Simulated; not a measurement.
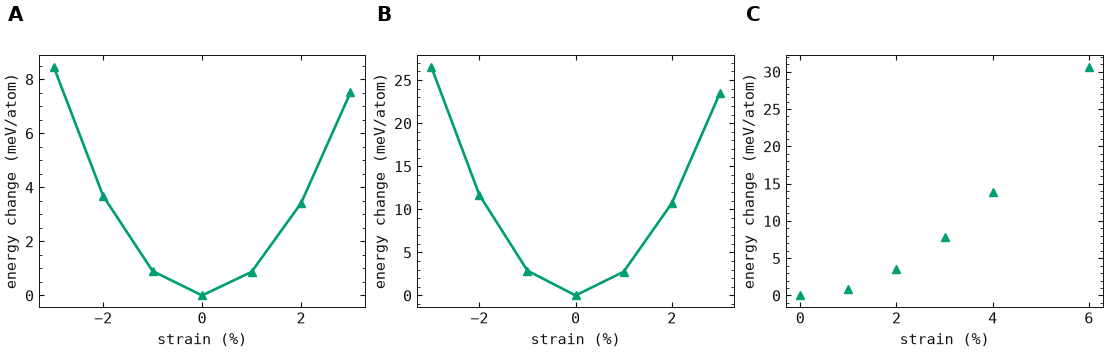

Each panel shows the energy change against strain for one of these solids: Al₃Ni₂, P-3m1 (No. 164), 13.5 Å³/atom, strain kind biaxial ab; Ru, P6_3/mmc (No. 194), 13.3 Å³/atom, strain kind shear ca; ZrS₂, P-3m1 (No. 164), 22.4 Å³/atom, strain kind uniaxial a.

Method: energy, stress and cell of a relaxed crystal along a series of strains, atoms and what the cell freedom names relaxed within the symmetry; stress is positive in compression; plane waves with PAW datasets, Γ-centred k mesh; energies extrapolated to zero smearing. Level: PBEsol, no spin polarisation.

Question: Which panel belongs to which solid?

Answer: A is ZrS₂ (energy change from 0.00 meV/atom to 8.46 meV/atom); B is Al₃Ni₂ (energy change from 0.00 meV/atom to 26.55 meV/atom); C is Ru (energy change from 0.00 meV/atom to 30.67 meV/atom).

For Al₃Ni₂, limits of the calculation: no spin polarisation, a magnetic state may lie lower.

For Ru, limits of the calculation: given cell holds a small stress on this mesh.

For ZrS₂, limits of the calculation: a crossing between the sampled k points may be missed.

Wall times: PBEsol single point (3 runs, 2 to 5 atoms), 5.1 to 11 s each; PBEsol relaxation (5 runs, 2 atoms), 44 to 74 s each; PBEsol cell relaxation (12 runs, 3 to 5 atoms), 26 s to 2.8 min each. They ran on one thread of various Arm Neoverse and Intel Xeon processors. This isn't a like-for-like benchmark. The hosts were shared, so the times are rough. The program was a development build.
